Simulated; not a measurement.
**Mo₄Se₉ (cell with a defect): density, localisation and related maps**

```xyz
39
Lattice="-6.6419 1.9174 -7.4958 4.9814 4.7934 -7.4958 1.6605 -6.7108 -7.4958" Properties=species:S:1:pos:R:3 pbc="T T T"
Se    1.6605    2.8760   -7.4940
Mo   -1.5545    4.8124  -14.9889
Mo   -1.7561    2.8756   -7.4933
Mo    5.0288   -0.8757  -14.9890
Mo   -1.6706   -0.9654  -14.9893
Mo    3.3691   -0.0826   -7.4933
Mo   -3.2995    0.0074   -7.4929
Mo   -3.3217   -3.8227  -14.9892
Mo    1.5911   -0.8764  -14.9889
Mo    1.6713   -2.8814   -7.4934
Mo   -0.0172    1.9323  -14.9887
Mo   -0.0366   -0.1012   -7.4932
Mo   -1.6649   -2.8983   -7.4929
Se    1.6604    2.8760  -13.3237
Se   -0.0140   -1.9732   -5.8046
Se   -1.6633    2.8932  -13.3218
Se   -1.6442    0.9525   -5.8259
Se    5.0842   -2.8153  -13.3508
Se    3.3075   -0.0110  -13.3217
Se   -3.3126   -0.0347  -13.2990
Se    1.6617    0.8394   -5.8551
Se    0.0554    5.7679  -13.3002
Se    1.5565   -2.8175  -13.3508
Se   -4.9556   -2.8514  -13.2990
Se   -0.0414    0.0401  -13.3003
Se   -1.6948   -2.8659  -13.2990
Se   -3.3209   -1.9174   -9.1576
Se   -0.0139   -1.9736   -9.1819
Se   -1.6635    2.8931  -16.6560
Se   -1.6443    0.9527   -9.1603
Se    3.4233    3.8955   -9.1315
Se    3.3078   -0.0111  -16.6560
Se    3.3293   -1.9522   -9.1839
Se    1.6620    0.8397   -9.1316
Se   -4.9258    0.9747   -9.1820
Se   -0.1038    3.8929   -9.1314
Se    1.6865   -4.7688   -9.1839
Se   -0.0418    0.0402  -16.6778
Se   -1.6948   -2.8658  -16.6796
```

Computed without spin polarisation.

Computed with DFT PBE, scalar-relativistic, plane waves, PAW.

Core electrons are frozen (PAW), and the valence fields are smoothed inside the atomic spheres.

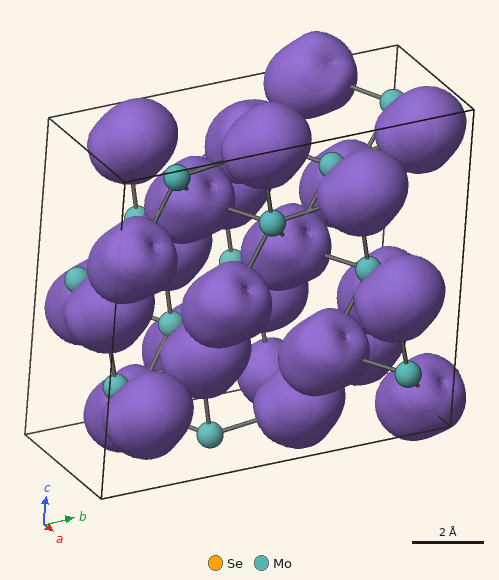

Figure 1. Isosurface of the electron localisation function at 0.65 (purple), seen slightly off an axis. Core shells and regions of very low density are left out. Sticks mark near contacts.

### Describe the localisation domains.

The surface consists of 27 regions wrapped around Se (the valence shell of each), counted in one cell of 39 atoms. Regions shared between cells count once.


Mo–Se (2.52 Å): the ELF is about 0.50 at the midpoint. Se–Se (2.61 Å): the ELF is about 0.55 at the midpoint.

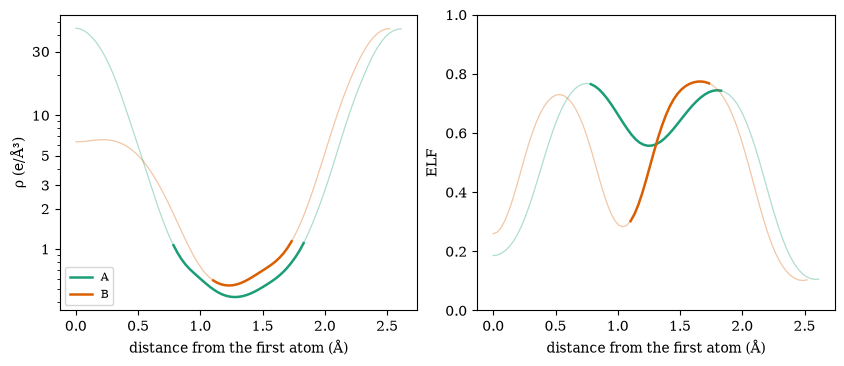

Figure 2. Valence pseudo-density and ELF along straight lines between neighbouring atoms. Thin, pale parts lie inside the atomic spheres.

### Which curve belongs to which contact (Mo–Se and Se–Se)? The first atom named is at distance zero.

Curve A: Se–Se (2.61 Å): ρ is about 0.44 e/Å³ halfway; the ELF is about 0.55 at the midpoint. Curve B: Mo–Se (2.52 Å): ρ is about 0.54 e/Å³ halfway; the ELF is about 0.50 at the midpoint.

### Does the calculation make it a metal, or give it a gap?

It is gapped, with a Kohn–Sham gap of 0.31 eV at the computed k-points (the band edges may lie off the mesh, which would make the gap smaller).

Cost: the PBE relaxation behind this (39 atoms in its input) took 2.8 min of wall time on 4 threads of AMD EPYC 7B13 (Zen 3), with a peak memory of 3.3 GiB. Command: `dft run input.yaml --threads 4 --pin off --max-ram 10240MiB --backend cpu --events-out ev --progress --plain --runs-dir out`. The host was shared, and the program was a development build.
